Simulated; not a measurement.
NaBi

Input

```
crystal:
  lattice:
    - [3.5535492064, 0.0, 0.0]
    - [0.0, 3.5535492064, 0.0]
    - [0.0, 0.0, 4.8936061745]
  atoms:
    - { symbol: Bi, position: [0.0, 0.0, 0.0] }
    - { symbol: Na, position: [0.5, 0.5, 0.5] }
basis:
  ecutwfc: 420
  ecutrho_ratio: 4
kpoints:
  mp_grid: { grid: [10, 10, 8] }
hamiltonian:
  xc: pbe
scf:
  occupations: { method: gaussian, width: 0.05 }
output:
  forces: true
  stress: true
  eigenvalues: true
  populations: true
  write_density: true
  write_potential: true
  elf: true
  volumetric_format: npy
magnetization:
  noncollinear: true
  spin_orbit: true
relax:
  f_tol: 0.01
  max_steps: 40
  cell: { stress_tol: 0.1, fix: [volume] }
```

Launched as:

```sh
dft run input.yaml --threads 4 --pin off --max-ram 7168MiB --backend cpu --events-out ev --progress --plain --runs-dir out
```

Below, planes, directions and counts refer to the conventional cell (a = 3.55 Å, b = 3.55 Å, c = 4.89 Å, α = 90.00°, β = 90.00°, γ = 90.00°).

Space group P4/mmm; a cell that goes back to a database of computed crystals (as listed there, or changed since), not necessarily the ambient phase; started from the NaBi prototype, which need not be the ambient phase; changed on purpose from its base cell (volume × 1.040).

All numbers below come from DFT PBE, spin-orbit coupling, plane waves, PAW.

### What will maps of the valence pseudo-density and electron localisation function show?

Na–Bi (3.51 Å): the density is about 0.09 e/Å³ at the midpoint, with its minimum of 0.05 e/Å³ about 1.3 Å from Na; the ELF peaks at about 0.50 in the valence shell of Bi, 1.4 Å from its nucleus, and is about 0.45 at the midpoint.

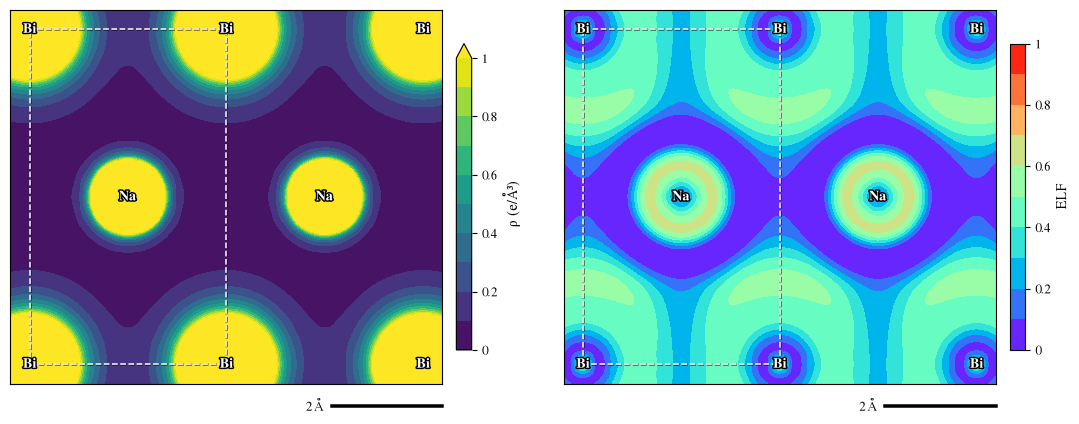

Computed valence pseudo-density and electron localisation function on the (101) plane of the conventional cell, in this order. 

Time and hardware: the PBE fixed-volume relaxation with spin-orbit coupling behind this (2 atoms in its input) needed 22 s of wall time on 4 threads of Arm Neoverse V2, with a peak memory of 0.7 GiB. The host was shared, and the program was a development build.
